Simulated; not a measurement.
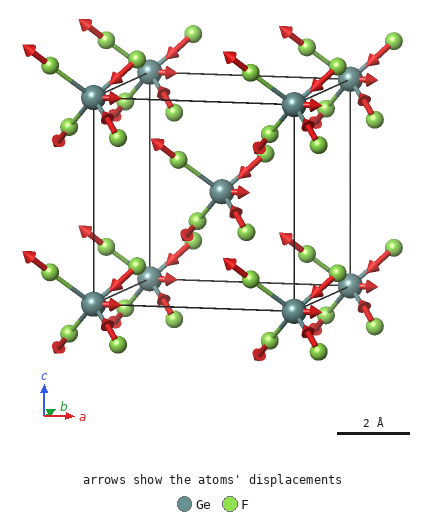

One vibrational mode of crystalline GeF4 at the zone centre. The red arrows are the displacements of the atoms (eigenvector over the root of the mass), of arbitrary overall length and sign. A ball-and-stick model of the conventional cell (2 times the calculation's cell), seen slightly off an axis. Lengths and directions refer to the drawn axes.

Level of theory: DFT PBE, scalar-relativistic, plane waves, PAW.

Input file:
```yaml
crystal:
  lattice:
    - [-2.9229767431, 2.9229767431, 2.9229767431]
    - [2.9229767431, -2.9229767431, 2.9229767431]
    - [2.9229767431, 2.9229767431, -2.9229767431]
  atoms:
    - { symbol: Ge, position: [0.0, 0.0, 0.0] }
    - { symbol: F, position: [0.3385222459, 0.3385222459, 0.3385222459] }
    - { symbol: F, position: [0.6614777541, 0.0, 0.0] }
    - { symbol: F, position: [0.0, 0.0, 0.6614777541] }
    - { symbol: F, position: [0.0, 0.6614777541, 0.0] }
basis:
  ecutwfc: 420
kpoints:
  mp_grid: { grid: [6, 6, 6] }
hamiltonian:
  xc: pbe
scf:
  occupations: { method: fixed }
output:
  eigenvalues: true
phonons:
  method: dfpt
  dielectric: true
  rigid_motions: translations
  eigenvectors: true
  qmesh: [2, 2, 2]
  temperatures: { t_max: 1000, t_step: 100 }
  qpath:
    path:
      - [[0.0, 0.0, 0.0], [0.5, -0.5, 0.5], [0.0, 0.0, 0.5], [0.0, 0.0, 0.0], [0.25, 0.25, 0.25], [0.5, -0.5, 0.5]]
      - [[0.25, 0.25, 0.25], [0.0, 0.0, 0.5]]
    npoints: 8
```

Run as
```bash
dft run input.yaml --threads 1 --pin off --max-ram 2560MiB --backend cpu --events-out ev --progress --plain --runs-dir out
```

Frequencies are those without the non-analytic (LO–TO) term.

What mode is this, and where does it lie in the spectrum?

This is the T₂ mode (triply degenerate; one member of the set is drawn) at 717 cm⁻¹, the highest optical level, infrared- and Raman-active by symmetry. Of the bonds it mainly stretches F–Ge, some lengthening while others shorten; the kinetic energy is shared as F 76 %, Ge 24 %. Its infrared intensity is 12 (D/Å)²/amu for the set.

Cost: the PBE phonon run behind this took 4.5 min of wall time on one thread of Arm Neoverse V2, with a peak memory of 0.93 GiB. The host was shared with other jobs. The program was a development build.
